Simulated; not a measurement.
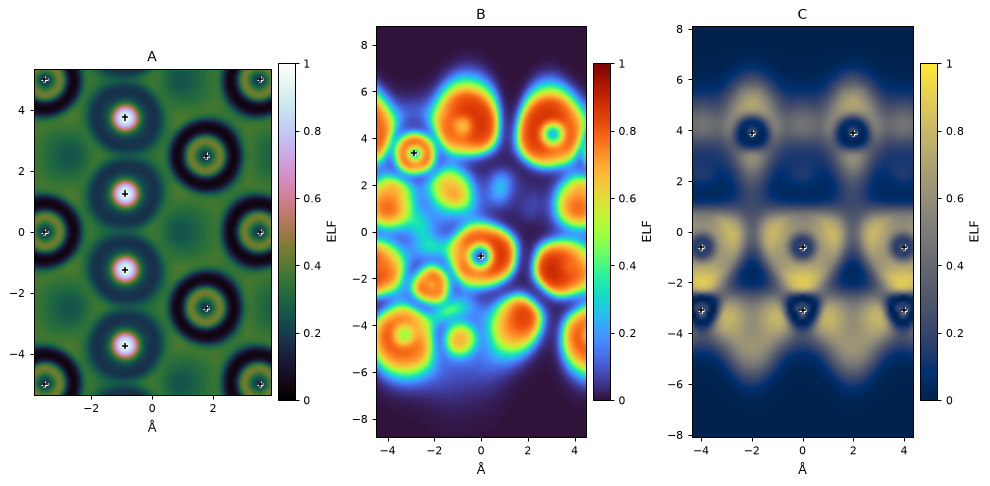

The electron localisation function of 3 systems, each on a plane through atoms (crosses mark nuclei in the plane).

All numbers below come from DFT PBEsol, scalar-relativistic, plane waves, PAW.

System 1: Al$_{3}$As$_{3}$C (slab), the (010) plane of the calculation cell, a cut from vacuum to vacuum. Relaxed with some atoms held in place (force components of up to 0.6 eV/Å remain on those); the program warned that a starting moment wasn't kept; spin-polarised.

```xyz
7
Lattice="4.0125 0.0000 0.0000 -2.0063 3.4750 0.0000 0.0000 0.0000 26.3715" Properties=species:S:1:pos:R:3 pbc="T T T"
As    0.0000    0.0000    8.5001
Al    0.0000    2.3167    9.3192
As    0.0000    2.3167   11.7762
Al    2.0063    1.1729   12.5584
As    2.0063    0.5158   14.9919
Al    2.0063    2.5246   16.2826
C     0.0000    1.0191   16.1940
```

System 2: MoSe$_{2}$ (slab), the (110) plane of the calculation cell, a cut from vacuum to vacuum. Computed without spin polarisation.

```cif
data_structure
_symmetry_space_group_name_H-M 'P 1'
_symmetry_Int_Tables_number 1
_cell_length_a 3.2721
_cell_length_b 6.8316
_cell_length_c 24.5862
_cell_angle_alpha 90.000
_cell_angle_beta 90.000
_cell_angle_gamma 103.856
_cell_volume 533.60
loop_
_atom_site_label
_atom_site_type_symbol
_atom_site_fract_x
_atom_site_fract_y
_atom_site_fract_z
_atom_site_occupancy
Mo1 Mo 0.04309 0.08567 0.32215 1
Se1 Se 0.68254 0.36432 0.32616 1
Se2 Se 0.41259 0.82503 0.34955 1
Mo2 Mo 0.56979 0.13893 0.41496 1
Se3 Se 0.20363 0.40676 0.44590 1
Se4 Se 0.95832 0.91619 0.46597 1
Mo3 Mo 0.10228 0.20418 0.53231 1
Se5 Se 0.73765 0.47632 0.55995 1
Se6 Se 0.48834 0.97496 0.58107 1
Mo4 Mo 0.63399 0.26935 0.64483 1
Se7 Se 0.25729 0.52133 0.68056 1
Se8 Se 0.02843 0.05284 0.69487 1
```

System 3: MgCu$_{2}$, the (011) plane of the conventional cell. Space group Fd-3m; changed on purpose from its base cell (volume × 1.06); computed pressure about −5 GPa in this cell; computed without spin polarisation.

```
Mg Cu
1.0
     7.07133    0.00000    0.00000
     0.00000    7.07133    0.00000
     0.00000    0.00000    7.07133
Mg Cu
8 16
Cartesian
  3.5357 0.0000 0.0000
  0.0000 3.5357 0.0000
  0.0000 0.0000 3.5357
  3.5357 3.5357 3.5357
  5.3035 1.7678 1.7678
  1.7678 5.3035 1.7678
  1.7678 1.7678 5.3035
  5.3035 5.3035 5.3035
  0.8839 0.8839 0.8839
  4.4196 4.4196 0.8839
  4.4196 0.8839 4.4196
  0.8839 4.4196 4.4196
  0.8839 2.6517 2.6517
  4.4196 6.1874 2.6517
  4.4196 2.6517 6.1874
  0.8839 6.1874 6.1874
  2.6517 2.6517 0.8839
  6.1874 6.1874 0.8839
  6.1874 2.6517 4.4196
  2.6517 6.1874 4.4196
  2.6517 0.8839 2.6517
  6.1874 4.4196 2.6517
  6.1874 0.8839 6.1874
  2.6517 4.4196 6.1874
```

Which map belongs to which system?

Answer. Panel A is system 3, MgCu$_{2}$: the plane holds Mg and Cu. Cu–Cu (2.50 Å): the ELF is about 0.25 at the midpoint: no shared electron pair shows on this line. Panel B is system 2, MoSe$_{2}$: the plane holds Se and Mo. Panel C is system 1, Al$_{3}$As$_{3}$C: the plane holds Al and As. Al–As (2.46 Å): the ELF peaks at about 0.90 between the atoms.

Wall times: PBEsol single point (6 atoms), 13 s on one thread; PBEsol relaxation (2 runs, 7 to 12 atoms), 5.8 to 8.8 min each on 2 threads. They ran on various AMD EPYC and Intel Xeon processors. Launch command of the longest: `dft run input.yaml --threads 2 --pin off --max-ram 5120MiB --backend cpu --events-out ev --progress --plain --runs-dir out`. Each time covers all that its run computed. The hosts were shared with other jobs. The program was a development build.
